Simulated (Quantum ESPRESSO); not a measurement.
Projected density-of-states run of BaTiO3 (part 1 of 2)

BaTiO3 (P4mm, 5 atoms in the cell), computed with Kohn-Sham DFT of a periodic cell, EV93, PseudoDojo 0.4 SR PBEsol stringent, no spin polarisation (Quantum ESPRESSO 7.5).

The structure derives from an entry of the Crystallography Open Database.

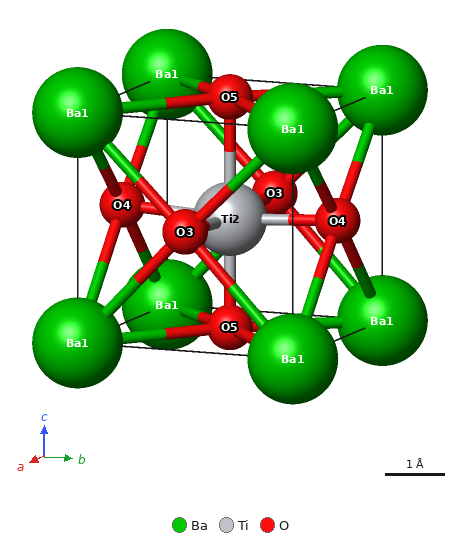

**Figure 1.** The input geometry (ball-and-stick view of the cell of the calculation, seen slightly off an axis; atoms are numbered from 1 in the order of the input).

### Summary

| quantity | value |
| --- | --- |
| outcome | converged |
| space group (tolerance 0.01 Å) | P4mm (99) |
| electrons treated | 40 |
| free energy | −3772.6043 eV |
| Fermi energy | 11.857 eV |
| gap on the k-point mesh | 2.06 eV |
| pressure | 30.60 GPa |
| largest force (length of the vector) | 0.299 eV/Å |
| hardware | 1 thread of Arm Neoverse V1, 24 GiB of memory available, shared host |
| wall time | 6.1 min |
| peak memory | 0.4 GiB |

### Remarks

The record of the run, not the program, notes: potentials made for another functional. Points of doubt noted for this run: potentials made for another functional. The cell is under a pressure of 31 GPa at this level, so it is not at its equilibrium volume.

### The input
```
&CONTROL
  calculation = 'scf'
  prefix = 'pwscf'
  outdir = './tmp'
  pseudo_dir = './pseudo'
  tprnfor = .true.
  tstress = .true.
  disk_io = 'low'
/
&SYSTEM
  space_group = 99
  A = 3.9998
  C = 4.018
  nat = 4
  ntyp = 3
  ecutwfc = 92
  nbnd = 28
  input_dft = 'ev93'
  occupations = 'smearing'
  smearing = 'mp'
  degauss = 0.00999582
/
&ELECTRONS
  conv_thr = 1d-09
  electron_maxstep = 120
  mixing_beta = 0.5
/
ATOMIC_SPECIES
Ba   137.3270 Ba.upf
Ti    47.8670 Ti.upf
O     15.9990 O.upf
ATOMIC_POSITIONS crystal_sg
Ba     0.0000000000    0.0000000000    0.0000000000
Ti     0.5000000000    0.5000000000    0.4900000000
O      0.0000000000    0.5000000000    0.5170000000
O      0.5000000000    0.5000000000    0.0190000000
K_POINTS automatic
7 7 7 0 0 0
```

### File pp_density.in
```
&INPUTPP
  prefix = 'pwscf'
  outdir = './tmp'
  filplot = 'density.dat'
  plot_num = 0
/
&PLOT
  nfile = 1
  filepp(1) = 'density.dat'
  iflag = 3
  output_format = 6
  fileout = 'density.cube'
/
```

### File pp_potential.in
```
&INPUTPP
  prefix = 'pwscf'
  outdir = './tmp'
  filplot = 'potential.dat'
  plot_num = 11
/
&PLOT
  nfile = 1
  filepp(1) = 'potential.dat'
  iflag = 3
  output_format = 6
  fileout = 'potential.cube'
/
```

### File pp_elf.in
```
&INPUTPP
  prefix = 'pwscf'
  outdir = './tmp'
  filplot = 'elf.dat'
  plot_num = 8
/
&PLOT
  nfile = 1
  filepp(1) = 'elf.dat'
  iflag = 3
  output_format = 6
  fileout = 'elf.cube'
/
```

### File nscf.in
```
&CONTROL
  calculation = 'nscf'
  prefix = 'pwscf'
  outdir = './tmp'
  pseudo_dir = './pseudo'
  disk_io = 'low'
/
&SYSTEM
  space_group = 99
  A = 3.9998
  C = 4.018
  nat = 4
  ntyp = 3
  ecutwfc = 92
  nbnd = 28
  input_dft = 'ev93'
  occupations = 'tetrahedra_opt'
/
&ELECTRONS
  conv_thr = 1d-08
  electron_maxstep = 120
  mixing_beta = 0.5
/
ATOMIC_SPECIES
Ba   137.3270 Ba.upf
Ti    47.8670 Ti.upf
O     15.9990 O.upf
ATOMIC_POSITIONS crystal_sg
Ba     0.0000000000    0.0000000000    0.0000000000
Ti     0.5000000000    0.5000000000    0.4900000000
O      0.0000000000    0.5000000000    0.5170000000
O      0.5000000000    0.5000000000    0.0190000000
K_POINTS automatic
11 11 11 0 0 0
```

### File projwfc.in
```
&PROJWFC
  prefix = 'pwscf'
  outdir = './tmp'
  filpdos = 'p'
  Emin = -2
  Emax = 23
  DeltaE = 0.05
/
```

Launched with:
```bash
OMP_NUM_THREADS=1 pw.x -in pw.in > pw.out
OMP_NUM_THREADS=1 pp.x -in pp_density.in > pp_density.out
OMP_NUM_THREADS=1 pp.x -in pp_potential.in > pp_potential.out
OMP_NUM_THREADS=1 pp.x -in pp_elf.in > pp_elf.out
OMP_NUM_THREADS=1 pw.x -in nscf.in > nscf.out
OMP_NUM_THREADS=1 projwfc.x -in projwfc.in > projwfc.out
```

### Output
```
This program is part of the open-source Quantum ESPRESSO suite
     for quantum simulation of materials; please cite
         "P. Giannozzi et al., J. Phys.:Condens. Matter 21 395502 (2009);
         "P. Giannozzi et al., J. Phys.:Condens. Matter 29 465901 (2017);
         "P. Giannozzi et al., J. Chem. Phys. 152 154105 (2020);
          URL
     in publications or presentations arising from this work. More details at

     IMPORTANT: XC functional enforced from input :
     Exchange-correlation= EV93
                           (   1   4  25   0   0   0   0)
     Any further DFT definition will be discarded
     Please, verify this is what you really want

     G-vector sticks info
     --------------------
     sticks:   dense  smooth     PW     G-vecs:    dense   smooth      PW
     Sum        1669    1669    481                51763    51763    7817

     Using Slab Decomposition

     bravais-lattice index     =            6
     lattice parameter (alat)  =       7.5585  a.u.
     unit-cell volume          =     433.7935 (a.u.)^3
     number of atoms/cell      =            5
     number of atomic types    =            3
     number of electrons       =        40.00
     number of Kohn-Sham states=           28
     kinetic-energy cutoff     =      92.0000  Ry
     charge density cutoff     =     368.0000  Ry
     scf convergence threshold =      1.0E-09
     mixing beta               =       0.5000
     number of iterations used =            8  plain     mixing
     Exchange-correlation= EV93
                           (   1   4  25   0   0   0   0)

     celldm(1)=   7.558527  celldm(2)=   0.000000  celldm(3)=   1.004550
     celldm(4)=   0.000000  celldm(5)=   0.000000  celldm(6)=   0.000000

     crystal axes: (cart. coord. in units of alat)
               a(1) = (   1.000000   0.000000   0.000000 )
               a(2) = (   0.000000   1.000000   0.000000 )
               a(3) = (   0.000000   0.000000   1.004550 )

     reciprocal axes: (cart. coord. in units 2 pi/alat)
               b(1) = (  1.000000  0.000000  0.000000 )
               b(2) = (  0.000000  1.000000  0.000000 )
               b(3) = (  0.000000  0.000000  0.995470 )

     PseudoPot. # 1 for Ba read from file:
     Ba.upf
     Pseudo is Norm-conserving + core correction, Zval = 10.0
     Generated using ONCVPSP code by D. R. Hamann
     Using radial grid of 1936 points,  6 beta functions with:
                l(1) =   0
                l(2) =   0
                l(3) =   1
                l(4) =   1
                l(5) =   2
                l(6) =   2

     PseudoPot. # 2 for Ti read from file:
     Ti.upf
     Pseudo is Norm-conserving + core correction, Zval = 12.0
     Generated using ONCVPSP code by D. R. Hamann
     Using radial grid of 1586 points,  6 beta functions with:
                l(1) =   0
                l(2) =   0
                l(3) =   1
                l(4) =   1
                l(5) =   2
                l(6) =   2

     PseudoPot. # 3 for O  read from file:
     O.upf
     Pseudo is Norm-conserving + core correction, Zval =  6.0
     Generated using ONCVPSP code by D. R. Hamann
     Using radial grid of  936 points,  5 beta functions with:
                l(1) =   0
                l(2) =   0
                l(3) =   1
                l(4) =   1
                l(5) =   2

     atomic species   valence    mass     pseudopotential
     Ba               10.00   137.32700     Ba( 1.00)
     Ti               12.00    47.86700     Ti( 1.00)
     O                 6.00    15.99900     O ( 1.00)

      8 Sym. Ops. (no inversion) found

   Cartesian axes

     site n.     atom                  positions (alat units)
         1        Ba     tau(   1) = (   0.0000000   0.0000000   0.0000000  )
         2        Ti     tau(   2) = (   0.5000000   0.5000000   0.4922296  )
         3        O      tau(   3) = (   0.0000000   0.5000000   0.5193525  )
         4        O      tau(   4) = (   0.5000000   0.0000000   0.5193525  )
         5        O      tau(   5) = (   0.5000000   0.5000000   0.0190865  )

     number of k points=    40  Methfessel-Paxton smearing, width (Ry)=  0.0100
                       cart. coord. in units 2pi/alat
        k(    1) = (   0.0000000   0.0000000   0.0000000), wk =   0.0058309
        k(    2) = (   0.0000000   0.0000000   0.1422101), wk =   0.0116618
        k(    3) = (   0.0000000   0.0000000   0.2844201), wk =   0.0116618
        k(    4) = (   0.0000000   0.0000000   0.4266302), wk =   0.0116618
        k(    5) = (   0.0000000   0.1428571   0.0000000), wk =   0.0233236
        k(    6) = (   0.0000000   0.1428571   0.1422101), wk =   0.0466472
        k(    7) = (   0.0000000   0.1428571   0.2844201), wk =   0.0466472
        k(    8) = (   0.0000000   0.1428571   0.4266302), wk =   0.0466472
        k(    9) = (   0.0000000   0.2857143   0.0000000), wk =   0.0233236
        k(   10) = (   0.0000000   0.2857143   0.1422101), wk =   0.0466472
        k(   11) = (   0.0000000   0.2857143   0.2844201), wk =   0.0466472
        k(   12) = (   0.0000000   0.2857143   0.4266302), wk =   0.0466472
        k(   13) = (   0.0000000   0.4285714   0.0000000), wk =   0.0233236
        k(   14) = (   0.0000000   0.4285714   0.1422101), wk =   0.0466472
        k(   15) = (   0.0000000   0.4285714   0.2844201), wk =   0.0466472
        k(   16) = (   0.0000000   0.4285714   0.4266302), wk =   0.0466472
        k(   17) = (   0.1428571   0.1428571   0.0000000), wk =   0.0233236
        k(   18) = (   0.1428571   0.1428571   0.1422101), wk =   0.0466472
        k(   19) = (   0.1428571   0.1428571   0.2844201), wk =   0.0466472
        k(   20) = (   0.1428571   0.1428571   0.4266302), wk =   0.0466472
        k(   21) = (   0.1428571   0.2857143   0.0000000), wk =   0.0466472
        k(   22) = (   0.1428571   0.2857143   0.1422101), wk =   0.0932945
        k(   23) = (   0.1428571   0.2857143   0.2844201), wk =   0.0932945
        k(   24) = (   0.1428571   0.2857143   0.4266302), wk =   0.0932945
        k(   25) = (   0.1428571   0.4285714   0.0000000), wk =   0.0466472
        k(   26) = (   0.1428571   0.4285714   0.1422101), wk =   0.0932945
        k(   27) = (   0.1428571   0.4285714   0.2844201), wk =   0.0932945
        k(   28) = (   0.1428571   0.4285714   0.4266302), wk =   0.0932945
        k(   29) = (   0.2857143   0.2857143   0.0000000), wk =   0.0233236
        k(   30) = (   0.2857143   0.2857143   0.1422101), wk =   0.0466472
        k(   31) = (   0.2857143   0.2857143   0.2844201), wk =   0.0466472
        k(   32) = (   0.2857143   0.2857143   0.4266302), wk =   0.0466472
        k(   33) = (   0.2857143   0.4285714   0.0000000), wk =   0.0466472
        k(   34) = (   0.2857143   0.4285714   0.1422101), wk =   0.0932945
        k(   35) = (   0.2857143   0.4285714   0.2844201), wk =   0.0932945
        k(   36) = (   0.2857143   0.4285714   0.4266302), wk =   0.0932945
        k(   37) = (   0.4285714   0.4285714   0.0000000), wk =   0.0233236
        k(   38) = (   0.4285714   0.4285714   0.1422101), wk =   0.0466472
        k(   39) = (   0.4285714   0.4285714   0.2844201), wk =   0.0466472
        k(   40) = (   0.4285714   0.4285714   0.4266302), wk =   0.0466472

     Dense  grid:    51763 G-vectors     FFT dimensions: (  48,  48,  48)

     Initial potential from superposition of free atoms

     starting charge      39.9832, renormalised to      40.0000
     Starting wfcs are   27 randomized atomic wfcs +    1 random wfcs

     Self-consistent Calculation

     iteration #  1     ecut=    92.00 Ry     beta= 0.50
     Davidson diagonalization with overlap
     ethr =  1.00E-02,  avg # of iterations =  5.6

     total energy              =    -276.21801785 Ry
     estimated scf accuracy    <       2.71390982 Ry

     iteration #  2     ecut=    92.00 Ry     beta= 0.50
     Davidson diagonalization with overlap
     ethr =  6.78E-03,  avg # of iterations =  2.1

     total energy              =    -274.66184894 Ry
     estimated scf accuracy    <      14.82487314 Ry

     iteration #  3     ecut=    92.00 Ry     beta= 0.50
     Davidson diagonalization with overlap
     ethr =  6.78E-03,  avg # of iterations =  2.0

     total energy              =    -277.32944203 Ry
     estimated scf accuracy    <       0.63654456 Ry

     iteration #  4     ecut=    92.00 Ry     beta= 0.50
     Davidson diagonalization with overlap
     ethr =  1.59E-03,  avg # of iterations =  1.0

     total energy              =    -277.23279336 Ry
     estimated scf accuracy    <       0.31861867 Ry

     iteration #  5     ecut=    92.00 Ry     beta= 0.50
     Davidson diagonalization with overlap
     ethr =  7.97E-04,  avg # of iterations =  1.9

     total energy              =    -277.28036944 Ry
     estimated scf accuracy    <       0.00116276 Ry

     iteration #  6     ecut=    92.00 Ry     beta= 0.50
     Davidson diagonalization with overlap
     ethr =  2.91E-06,  avg # of iterations =  8.8

     total energy              =    -277.28111404 Ry
     estimated scf accuracy    <       0.00144730 Ry

     iteration #  7     ecut=    92.00 Ry     beta= 0.50
     Davidson diagonalization with overlap
     ethr =  2.91E-06,  avg # of iterations =  1.9

     total energy              =    -277.28128322 Ry
     estimated scf accuracy    <       0.00008694 Ry

     iteration #  8     ecut=    92.00 Ry     beta= 0.50
     Davidson diagonalization with overlap
     ethr =  2.17E-07,  avg # of iterations =  2.0

     total energy              =    -277.28130264 Ry
     estimated scf accuracy    <       0.00001237 Ry

     iteration #  9     ecut=    92.00 Ry     beta= 0.50
     Davidson diagonalization with overlap
     ethr =  3.09E-08,  avg # of iterations =  1.0

     total energy              =    -277.28130331 Ry
     estimated scf accuracy    <       0.00000414 Ry

     iteration # 10     ecut=    92.00 Ry     beta= 0.50
     Davidson diagonalization with overlap
     ethr =  1.04E-08,  avg # of iterations =  2.0

     total energy              =    -277.28130448 Ry
     estimated scf accuracy    <       0.00000003 Ry

     iteration # 11     ecut=    92.00 Ry     beta= 0.50
     Davidson diagonalization with overlap
     ethr =  6.79E-11,  avg # of iterations =  2.9

     total energy              =    -277.28130451 Ry
     estimated scf accuracy    <       0.00000007 Ry

     iteration # 12     ecut=    92.00 Ry     beta= 0.50
     Davidson diagonalization with overlap
     ethr =  6.79E-11,  avg # of iterations =  2.0

     total energy              =    -277.28130452 Ry
     estimated scf accuracy    <       0.00000001 Ry

     iteration # 13     ecut=    92.00 Ry     beta= 0.50
     Davidson diagonalization with overlap
     ethr =  2.59E-11,  avg # of iterations =  2.0

     End of self-consistent calculation

          k = 0.0000 0.0000 0.0000 (  6483 PWs)   bands (ev):

   -46.0931 -22.3074 -22.2791 -22.2791 -14.7039  -5.8716  -5.2644  -5.1952
     0.4114   0.4114   0.4170   8.6961   8.7185   8.7185   9.7628   9.7628
     9.8608  10.5774  10.6135  10.6135  12.8654  13.0581  13.0581  14.6535
    14.7677  16.8704  16.9333  19.6540

          k = 0.0000 0.0000 0.1422 (  6491 PWs)   bands (ev):

   -46.0929 -22.3156 -22.2788 -22.2788 -14.6885  -5.8691  -5.2610  -5.1900
     0.4337   0.4337   0.4926   8.3731   8.6770   8.6770   9.5818   9.5818
     9.7321  10.2065  10.5364  10.5364  12.8841  13.3359  13.3359  14.6536
    15.2629  17.1755  17.2797  19.9209

          k = 0.0000 0.0000 0.2844 (  6487 PWs)   bands (ev):

   -46.0926 -22.3339 -22.2782 -22.2782 -14.6533  -5.9272  -5.1783  -5.1772
     0.4850   0.4850   0.6585   7.6599   8.5528   8.5528   9.2748   9.2748
     9.4673   9.6188  10.3820  10.3820  12.9270  13.8894  13.8894  14.6542
    16.1178  17.8754  18.1526  19.5996

          k = 0.0000 0.0000 0.4266 (  6480 PWs)   bands (ev):

   -46.0923 -22.3485 -22.2776 -22.2776 -14.6246  -6.0133  -5.1688  -5.0579
     0.5273   0.5273   0.7881   7.1136   8.4184   8.4184   9.1053   9.1053
     9.2625   9.2744  10.2731  10.2731  12.9622  14.2931  14.2931  14.6550
    16.6610  18.4682  19.0055  19.5327

          k = 0.0000 0.1429 0.0000 (  6475 PWs)   bands (ev):

   -46.0929 -22.3071 -22.2877 -22.2788 -14.6878  -5.8841  -5.2517  -5.1824
     0.4351   0.4396   0.4843   8.4042   8.6646   8.6783   9.5549   9.6105
     9.7511  10.2129  10.4615  10.5310  13.0683  13.1952  13.2647  14.7357
    15.2221  17.2036  17.2582  19.6772

          k = 0.0000 0.1429 0.1422 (  6468 PWs)   bands (ev):

   -46.0928 -22.3152 -22.2873 -22.2785 -14.6733  -5.8611  -5.2580  -5.1777
     0.4182   0.4582   0.5683   8.2591   8.4487   8.6488   9.2349   9.4390
     9.8552  10.0066  10.3664  10.4010  13.1933  13.3562  13.4665  14.9412
    15.5216  17.4559  17.5999  19.8751

          k = 0.0000 0.1429 0.2844 (  6479 PWs)   bands (ev):

   -46.0924 -22.3335 -22.2866 -22.2779 -14.6403  -5.8715  -5.2068  -5.1597
     0.4494   0.5112   0.6728   7.6264   8.2761   8.5519   8.7880   9.1362
     9.5859   9.8836  10.1848  10.2509  13.2313  13.8956  13.9271  15.0125
    16.3320  18.0713  18.4641  19.8355

          k = 0.0000 0.1429 0.4266 (  6463 PWs)   bands (ev):

   -46.0921 -22.3480 -22.2860 -22.2773 -14.6134  -5.9296  -5.1554  -5.0948
     0.4987   0.5549   0.7274   7.0974   8.1844   8.4314   8.4801   8.9700
     9.4119   9.8962  10.0544  10.0601  13.2588  14.2942  14.2994  15.0240
    16.8824  18.6422  19.3197  20.3971

          k = 0.0000 0.2857 0.0000 (  6479 PWs)   bands (ev):

   -46.0926 -22.3071 -22.3060 -22.2781 -14.6512  -5.9641  -5.2299  -5.0826
     0.4896   0.4922   0.6433   7.7148   8.5462   8.5537   9.2211   9.3527
     9.4872   9.6712  10.2096  10.2869  13.1074  13.8053  13.8181  14.7376
    16.0604  17.9178  18.1380  19.6034

          k = 0.0000 0.2857 0.1422 (  6487 PWs)   bands (ev):

   -46.0924 -22.3144 -22.3063 -22.2778 -14.6388  -5.9006  -5.2308  -5.1023
     0.4536   0.5144   0.6632   7.6743   8.2754   8.5400   8.7691   9.1968
     9.5953   9.8486  10.0780  10.2311  13.3674  13.8142  13.9088  15.0485
    16.2832  18.0922  18.4638  19.8422

          k = 0.0000 0.2857 0.2844 (  6472 PWs)   bands (ev):

   -46.0920 -22.3325 -22.3054 -22.2772 -14.6108  -5.7808  -5.2347  -5.1146
     0.4247   0.5714   0.6486   7.5079   7.7291   8.1973   8.5147   8.8837
     9.5387   9.8346   9.9617  10.4116  13.8041  13.9236  14.1792  15.3374
    16.9519  18.5210  19.3207  19.9636

          k = 0.0000 0.2857 0.4266 (  6457 PWs)   bands (ev):

   -46.0918 -22.3469 -22.3047 -22.2766 -14.5880  -5.7308  -5.1886  -5.1195
     0.4465   0.5913   0.6184   7.0675   7.5727   7.8677   8.4593   8.6879
     9.6717   9.6724   9.9284  10.4717  13.8351  14.2976  14.4554  15.4141
    17.4967  19.0150  19.7448  20.2509

          k = 0.0000 0.4286 0.0000 (  6469 PWs)   bands (ev):

   -46.0923 -22.3220 -22.3057 -22.2775 -14.6214  -6.0576  -5.2188  -4.9538
     0.5346   0.5356   0.7673   7.1823   8.3974   8.4277   9.0043   9.2237
     9.2810   9.3717  10.0474  10.1297  13.1388  14.2367  14.2627  14.7315
    16.5540  18.5131  19.0166  19.5440

          k = 0.0000 0.4286 0.1422 (  6474 PWs)   bands (ev):

   -46.0921 -22.3216 -22.3137 -22.2773 -14.6108  -5.9715  -5.2086  -4.9917
     0.5093   0.5608   0.7073   7.1626   8.2348   8.3984   8.3986   9.0861
     9.4269   9.8456   9.8896  10.0165  13.3939  14.2398  14.3083  15.0606
    16.7817  18.6720  19.3409  20.3682

          k = 0.0000 0.4286 0.2844 (  6462 PWs)   bands (ev):

   -46.0917 -22.3317 -22.3205 -22.2766 -14.5868  -5.7613  -5.2037  -5.0703
     0.4586   0.5754   0.6212   7.1190   7.6265   7.7654   8.4009   8.7909
     9.5970   9.6771   9.8984  10.4758  13.9130  14.2470  14.4687  15.4258
    17.4411  19.0235  19.7533  20.2498

          k = 0.0000 0.4286 0.4266 (  6446 PWs)   bands (ev):

   -46.0915 -22.3460 -22.3196 -22.2761 -14.5674  -5.5611  -5.2310  -5.1280
     0.4257   0.4735   0.6712   6.9876   7.2163   7.3706   8.4034   8.5646
     9.4024   9.9262  10.0308  10.6917  14.2503  14.3014  14.6566  15.5434
    18.0133  19.2327  19.4524  20.8224

          k = 0.1429 0.1429 0.0000 (  6461 PWs)   bands (ev):

   -46.0928 -22.3067 -22.2875 -22.2871 -14.6727  -5.8761  -5.2315  -5.1872
     0.4135   0.4627   0.5667   8.2643   8.4784   8.6417   9.2701   9.4524
     9.8241   9.8533  10.4313  10.4482  13.2239  13.3171  13.4146  15.0200
    15.4821  17.5022  17.5575  19.8500

          k = 0.1429 0.1429 0.1422 (  6473 PWs)   bands (ev):

   -46.0926 -22.3149 -22.2872 -22.2868 -14.6589  -5.8389  -5.2456  -5.1774
     0.4113   0.4185   0.6606   8.1169   8.4240   8.4560   9.1671   9.1783
     9.6512   9.9881  10.3074  10.3444  13.3930  13.4977  13.5009  15.4797
    15.5309  17.7614  17.8079  19.7015

          k = 0.1429 0.1429 0.2844 (  6486 PWs)   bands (ev):
```
